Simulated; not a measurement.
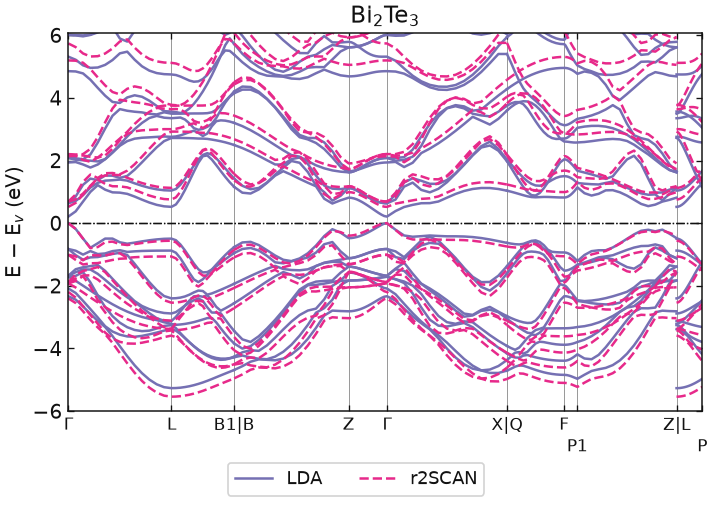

Band structures of Bi₂Te₃, space group R-3m, 5 atoms in the primitive cell (a = 4.386 Å, c = 30.497 Å (hexagonal axes)), by two methods on the same cell. Each is counted from its own valence-band top.

What changes from one method to the other?

LDA gives a gap of 0.21 eV along the path and r2SCAN gives a gap of 0.52 eV along the path. Over the top 3 filled bands the two differ by 0.12 eV on average.

Settings. LDA: built-in PAW, no spin polarisation, no spin-orbit coupling, 7×7×7 k mesh, 420 eV cutoff, Fermi-Dirac smearing of 0.05 eV. r2SCAN: built-in PAW, no spin polarisation, no spin-orbit coupling, 7×7×7 k mesh, 500 eV cutoff, Fermi-Dirac smearing of 0.05 eV.

In reduced coordinates of the cell that was run, L is (0.5, 0, 0), B1 is (0.5, 0.177, −0.177), B is (0.823, 0.5, 0.177), Z is (0.5, 0.5, 0.5), X is (0.339, 0, −0.339), Q is (0.661, 0.339, 0), F is (0.5, 0.5, 0), P1 is (0.661, 0.661, 0.177) and P is (0.823, 0.339, 0.339). Spin-orbit coupling is left out, which matters for Bi and Te and can close so small a gap. The PAW data sets were made with another functional. With spin-orbit coupling the bands at Γ invert, which makes this a topological insulator.

Wall-clock times with 5 atoms in the input: LDA band structure, 41 s on 2 threads of Arm Neoverse V1; r2SCAN band structure, 72 s on 2 threads of Intel Xeon at 2.5 GHz (Skylake/Cascade Lake). Each time covers all that its run computed. The hosts were shared, and the program was a development build.
